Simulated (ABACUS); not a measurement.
## Band-structure run, with input and output: CuCl (part 1 of 2)

CuCl (P6₃mc, 4 atoms in the cell), computed with Kohn-Sham DFT of a periodic cell, LDA, PseudoDojo NC SR 0.4.1 LDA standard, no spin polarisation (ABACUS 3.10.1).

The structure derives from an entry of the Crystallography Open Database. It belongs to a series of runs on one base structure; here: bands on the converged density.

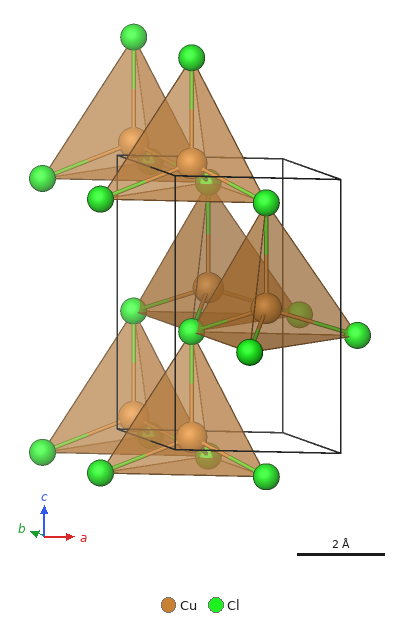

Fig. 1: The structure (polyhedral view of the cell of the calculation, repeated 1 × 2 × 1, seen slightly off an axis; polyhedra are completed across the faces of the cell). An atom can appear more than once, as a periodic image.

Input
```
INPUT_PARAMETERS
suffix              CuCl
calculation         nscf
basis_type          pw
pseudo_dir          ./
symmetry            -1
dft_functional      pz
ecutwfc             92.0
pseudo_rcut         7
nspin               1
nbands              38
ks_solver           dav
smearing_method     fd
smearing_sigma      0.00367493
scf_thr             1e-08
scf_nmax            100
mixing_type         broyden
mixing_beta         0.7
init_chg            file
pw_diag_thr         1e-07
out_band            1
kpar                4
```

File STRU
```
ATOMIC_SPECIES
Cu 63.5460 Cu.upf
Cl 35.4500 Cl.upf

LATTICE_CONSTANT
1.8897261246

LATTICE_VECTORS
3.9100000000 0.0000000000 0.0000000000
-1.9550000000 3.3861593288 0.0000000000
0.0000000000 0.0000000000 6.4200000000

ATOMIC_POSITIONS
Direct

Cu
0.0
2
0.6666666667 0.3333333333 0.5000000000 1 1 1
0.3333333333 0.6666666667 0.0000000000 1 1 1

Cl
0.0
2
0.6666666667 0.3333333333 0.8850000000 1 1 1
0.3333333333 0.6666666667 0.3850000000 1 1 1
```

File KPT
```
K_POINTS
12
Line
0.00000000 0.00000000 0.00000000 10 // G
0.50000000 0.00000000 0.00000000 10 // M
0.33333333 0.33333333 0.00000000 10 // K
0.00000000 0.00000000 0.00000000 10 // G
0.00000000 0.00000000 0.50000000 10 // A
0.50000000 0.00000000 0.50000000 10 // L
0.33333333 0.33333333 0.50000000 10 // H
0.00000000 0.00000000 0.50000000 1 // A
0.50000000 0.00000000 0.50000000 10 // L
0.50000000 0.00000000 0.00000000 1 // M
0.33333333 0.33333333 0.00000000 10 // K
0.33333333 0.33333333 0.50000000 1 // H
```

Run on 4 threads of Intel Xeon @ 2.50GHz (Skylake/Cascade Lake), 32 GiB of memory available, shared host.

Launch command:
```bash
OMP_NUM_THREADS=1 mpirun -np 4 abacus > log
```

What the program printed
```
ABACUS v3.10.1

               Atomic-orbital Based Ab-initio Computation at UStc

 ------------------------------------------------------------------------------------

 READING GENERAL INFORMATION
                           global_out_dir = OUT.CuCl/
                           global_in_card = INPUT
                               pseudo_dir = ./
                              orbital_dir =
                                    DSIZE = 4
                                    GSIZE = 1

 READING UNITCELL INFORMATION
                                    ntype = 2
                  lattice constant (Bohr) = 1.88973
              lattice constant (Angstrom) = 1

 READING ATOM TYPE 1
                               atom label = Cu
                      L=0, number of zeta = 1
                      L=1, number of zeta = 1
                      L=2, number of zeta = 1
             number of atom for this type = 2

 READING ATOM TYPE 2
                               atom label = Cl
                      L=0, number of zeta = 1
                      L=1, number of zeta = 1
                      L=2, number of zeta = 1
             number of atom for this type = 2

                        TOTAL ATOM NUMBER = 4
DIRECT COORDINATES
    atom                   x                   y                   z     mag                  vx                  vy                  vz
taud_Cu1            0.6666666667        0.3333333333        0.5000000000  0.0000        0.0000000000        0.0000000000        0.0000000000
taud_Cu2            0.3333333333        0.6666666667        0.0000000000  0.0000        0.0000000000        0.0000000000        0.0000000000
taud_Cl1            0.6666666667        0.3333333333        0.8850000000  0.0000        0.0000000000        0.0000000000        0.0000000000
taud_Cl2            0.3333333333        0.6666666667        0.3850000000  0.0000        0.0000000000        0.0000000000        0.0000000000

                          Volume (Bohr^3) = 573.609
                             Volume (A^3) = 84.9999

 Lattice vectors: (Cartesian coordinate: in unit of a_0)
                +3.91                  +0                  +0
               -1.955            +3.38616                  +0
                   +0                  +0               +6.42
 Reciprocal vectors: (Cartesian coordinate: in unit of 2 pi/a_0)
            +0.255754            +0.14766                  -0
                   -0            +0.29532                  -0
                   +0                  -0           +0.155763
 The esolver type has been set to : ksdft_pw

                PAO radial cut off (Bohr) = 7

 Read in pseudopotential file is Cu.upf
                     pseudopotential type = NC
          exchange-correlation functional = SLAPWNOGXNOGC
                 nonlocal core correction = 1
                        valence electrons = 19
                                     lmax = 2
                           number of zeta = 4
                     number of projectors = 6
                           L of projector = 0
                           L of projector = 0
                           L of projector = 1
                           L of projector = 1
                           L of projector = 2
                           L of projector = 2
 XC functional updated to : pz
          exchange-correlation functional = PZ
                PAO radial cut off (Bohr) = 7

 Read in pseudopotential file is Cl.upf
                     pseudopotential type = NC
          exchange-correlation functional = SLAPWNOGXNOGC
                 nonlocal core correction = 1
                        valence electrons = 7
                                     lmax = 2
                           number of zeta = 2
                     number of projectors = 6
                           L of projector = 0
                           L of projector = 0
                           L of projector = 1
                           L of projector = 1
                           L of projector = 2
                           L of projector = 2
 XC functional updated to : pz
          exchange-correlation functional = PZ
     initial pseudo atomic orbital number = 28

 SETUP THE ELECTRONS NUMBER
            electron number of element Cu = 19
      total electron number of element Cu = 38
            electron number of element Cl = 7
      total electron number of element Cl = 14
            AUTOSET number of electrons:  = 52
                           occupied bands = 26
                                   NBANDS = 38
                                   NLOCAL = 36

%%%%%%%%%%%%%%%%%%%%%%%%%%%%%%%%%%%%%%%%%%%%%%%%%%%%%%%%%%%%%%%%%%%%%%%%%%%%%%%%%%%%%%%%%%%%%%%%%%%%%%%%%%
 Warning: the number of valence electrons in pseudopotential > 11 for Cu: [Ar] 3d10 4s1
 Pseudopotentials with additional electrons can yield (more) accurate outcomes, but may be less efficient.
 If you're confident that your chosen pseudopotential is appropriate, you can safely ignore this warning.
%%%%%%%%%%%%%%%%%%%%%%%%%%%%%%%%%%%%%%%%%%%%%%%%%%%%%%%%%%%%%%%%%%%%%%%%%%%%%%%%%%%%%%%%%%%%%%%%%%%%%%%%%%

 SETUP THE PLANE WAVE BASIS
 energy cutoff for charge/potential (unit:Ry) = 368
            fft grid for charge/potential = [ 45, 45, 75 ]
                        fft grid division = [ 1, 1, 1 ]
        big fft grid for charge/potential = [ 45, 45, 75 ]
                                     nbxx = 151875
                                     nrxx = 151875

 SETUP PLANE WAVES FOR CHARGE/POTENTIAL
                    number of plane waves = 68403
                         number of sticks = 1393

 PARALLEL PW FOR CHARGE/POTENTIAL
     PROC   COLUMNS(POT)             PW
        1           1393          68403
 --------------- sum -------------------
        1           1393          68403
                            number of |g| = 3063
                                  max |g| = 33.2847
                                  min |g| = 0

----------- Double Check Mixing Parameters Begin ------------
mixing_type: broyden
mixing_beta: 0.7
mixing_gg0: 1
mixing_gg0_min: 0.1
mixing_ndim: 8
----------- Double Check Mixing Parameters End ------------

 SETUP K-POINTS
                                    nspin = 1
                                   nkstot = 93
K-POINTS DIRECT COORDINATES
 KPOINTS    DIRECT_X    DIRECT_Y    DIRECT_Z  WEIGHT
       1  0.00000000  0.00000000  0.00000000  1.0000
       2  0.05000000  0.00000000  0.00000000  1.0000
       3  0.10000000  0.00000000  0.00000000  1.0000
       4  0.15000000  0.00000000  0.00000000  1.0000
       5  0.20000000  0.00000000  0.00000000  1.0000
       6  0.25000000  0.00000000  0.00000000  1.0000
       7  0.30000000  0.00000000  0.00000000  1.0000
       8  0.35000000  0.00000000  0.00000000  1.0000
       9  0.40000000  0.00000000  0.00000000  1.0000
      10  0.45000000  0.00000000  0.00000000  1.0000
      11  0.50000000  0.00000000  0.00000000  1.0000
      12  0.48333333  0.03333333  0.00000000  1.0000
      13  0.46666667  0.06666667  0.00000000  1.0000
      14  0.45000000  0.10000000  0.00000000  1.0000
      15  0.43333333  0.13333333  0.00000000  1.0000
      16  0.41666666  0.16666666  0.00000000  1.0000
      17  0.40000000  0.20000000  0.00000000  1.0000
      18  0.38333333  0.23333333  0.00000000  1.0000
      19  0.36666666  0.26666666  0.00000000  1.0000
      20  0.35000000  0.30000000  0.00000000  1.0000
      21  0.33333333  0.33333333  0.00000000  1.0000
      22  0.30000000  0.30000000  0.00000000  1.0000
      23  0.26666666  0.26666666  0.00000000  1.0000
      24  0.23333333  0.23333333  0.00000000  1.0000
      25  0.20000000  0.20000000  0.00000000  1.0000
      26  0.16666666  0.16666666  0.00000000  1.0000
      27  0.13333333  0.13333333  0.00000000  1.0000
      28  0.10000000  0.10000000  0.00000000  1.0000
      29  0.06666667  0.06666667  0.00000000  1.0000
      30  0.03333333  0.03333333  0.00000000  1.0000
[... 63 further k points ...]

           k-point number in this process = 24
       minimum distributed K point number = 23

[... K-POINTS CARTESIAN COORDINATES: 24 rows ...]

[... K-POINTS DIRECT COORDINATES: 24 rows ...]

 SETUP PLANE WAVES FOR WAVE FUNCTIONS
     energy cutoff for wavefunc (unit:Ry) = 92
              fft grid for wave functions = [ 45, 45, 75 ]
                    number of plane waves = 10125
                         number of sticks = 379

 PARALLEL PW FOR WAVE FUNCTIONS
     PROC   COLUMNS(POT)             PW
        1            379          10125
 --------------- sum -------------------
        1            379          10125

 SETUP NONLOCAL PSEUDOPOTENTIALS IN PLANE WAVE BASIS
 Cu non-local projectors:
 projector 1 L=0
 projector 2 L=0
 projector 3 L=1
 projector 4 L=1
 projector 5 L=2
 projector 6 L=2
 Cl non-local projectors:
 projector 1 L=0
 projector 2 L=0
 projector 3 L=1
 projector 4 L=1
 projector 5 L=2
 projector 6 L=2
      TOTAL NUMBER OF NONLOCAL PROJECTORS = 72

 Init Non-Local PseudoPotential table :
 Init Non-Local-Pseudopotential done.

                                     npwx = 8574

 Make real space PAO into reciprocal space.
       max mesh points in Pseudopotential = 701
     dq(describe PAO in reciprocal space) = 0.01
                                    max q = 1155

 number of pseudo atomic orbitals for Cu is 4
WARNING: norm of atomic wavefunction # 3 of atomic type Cu is 0.99995, renormalized
WARNING: norm of atomic wavefunction # 4 of atomic type Cu is 0.99655, renormalized

 number of pseudo atomic orbitals for Cl is 2
WARNING: norm of atomic wavefunction # 2 of atomic type Cl is 0.999911, renormalized

 -------------------------------------------
 NONSELF-CONSISTENT
 -------------------------------------------
                                 init_chg = file
 try to read charge from file
 Read in the charge density: OUT.CuCl//CuCl-CHARGE-DENSITY.restart

 PW ALGORITHM --------------- ION=   1  ELEC=   1--------------------------------

 k(1/93) Iter steps (avg)=17 threshold=1e-07

 k(2/93) Iter steps (avg)=23 threshold=1e-07
 k(3/93) Iter steps (avg)=24 threshold=1e-07

 k(4/93) Iter steps (avg)=24 threshold=1e-07

 k(5/93) Iter steps (avg)=24 threshold=1e-07
 k(6/93) Iter steps (avg)=24 threshold=1e-07
 k(7/93) Iter steps (avg)=18 threshold=1e-07
 k(8/93) Iter steps (avg)=17 threshold=1e-07
 k(9/93) Iter steps (avg)=18 threshold=1e-07
 k(10/93) Iter steps (avg)=21 threshold=1e-07
 k(11/93) Iter steps (avg)=23 threshold=1e-07
 k(12/93) Iter steps (avg)=19 threshold=1e-07
 k(13/93) Iter steps (avg)=21 threshold=1e-07
 k(14/93) Iter steps (avg)=20 threshold=1e-07
 k(15/93) Iter steps (avg)=20 threshold=1e-07

 k(16/93) Iter steps (avg)=20 threshold=1e-07
 k(17/93) Iter steps (avg)=19 threshold=1e-07
 k(18/93) Iter steps (avg)=19 threshold=1e-07
 k(19/93) Iter steps (avg)=19 threshold=1e-07
 k(20/93) Iter steps (avg)=18 threshold=1e-07
 k(21/93) Iter steps (avg)=18 threshold=1e-07
 k(22/93) Iter steps (avg)=18 threshold=1e-07
 k(23/93) Iter steps (avg)=17 threshold=1e-07
 k(24/93) Iter steps (avg)=19 threshold=1e-07
[... levels at 24 k points of this process ...]

 Density error is 0.00000000000
                          Error Threshold = 1.00000000000e-07
----------------------------------------------------------
     Energy           Rydberg                 eV
```

Timing: the ABACUS run behind this (4 atoms in its input, one SCF iteration) needed 75 s of wall time on 4 MPI ranks of Intel Xeon Platinum 8175M (Skylake/Cascade Lake). The machine was shared with other jobs, which can slow a run.
